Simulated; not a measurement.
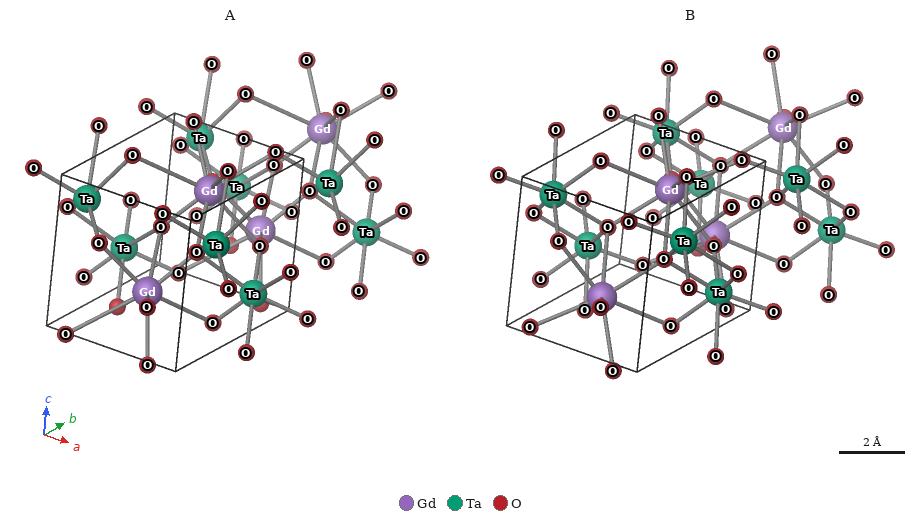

Two geometries of a crystal of GdTaO4 (built on the GdTaO4-type type): one is the relaxed structure, the other was perturbed away from it. A ball-and-stick model of the cell of the calculation, repeated 1 × 2 × 1 with one cell outlined, seen from a free direction.

Theory: DFT PBE+U, scalar-relativistic, plane waves, PAW. (plane-wave cutoff 420 eV; k-point mesh 4 × 4 × 4; occupations gaussian; smearing width 0.05 eV; U Gd 6.0 eV; collinear spin)

Question: Which one is perturbed?

Answer: Structure A is the perturbed one. The cell is strained by +1.8 % along [0 1 −3], +0.1 % along [0 3 1], −1.0 % along a (volume +0.9 %) and atoms are displaced by up to 0.46 Å (root mean square over those that move 0.27 Å) relative to the cell. No relaxation follows. It costs 556 meV per atom. Pressure: 0.0 GPa before, 7.9 GPa after. The principal stresses (compression positive) are 20.6 GPa along [1 2 2], 9.5 GPa roughly along [3 −2 0], −6.3 GPa along [3 2 −3]. The largest force is 9.2 eV/Å, on an O atom. The forces mostly point back along the displacements (cosine −0.71). The absolute magnetisation per cell goes from 14.18 to 14.15 μB (net moment 14.00 and 14.00 μB). Among the bonded contacts that change: Gd–O 2.370 → 1.927 to 2.696 Å, Gd–O 2.421 → 2.271 to 2.862 Å, O–Ta 2.001 → 1.739 to 2.435 Å, O–Ta 2.222 → 2.117 to 2.590 Å. The space group (tolerance 0.01 Å) goes from P2/c (No. 13) to P1 (No. 1).

Wall-clock times with 12 atoms in the input: PBE+U single point, 52 s; PBE+U fixed-volume relaxation, 53 s. They ran on 4 threads of Arm Neoverse V2. Launch command: `dft run input.yaml --threads 4 --pin off --max-ram 8192MiB --backend cpu --events-out ev --progress --plain --runs-dir out`. Each time covers all that its run computed. The hosts were shared with other jobs. The program was a development build.
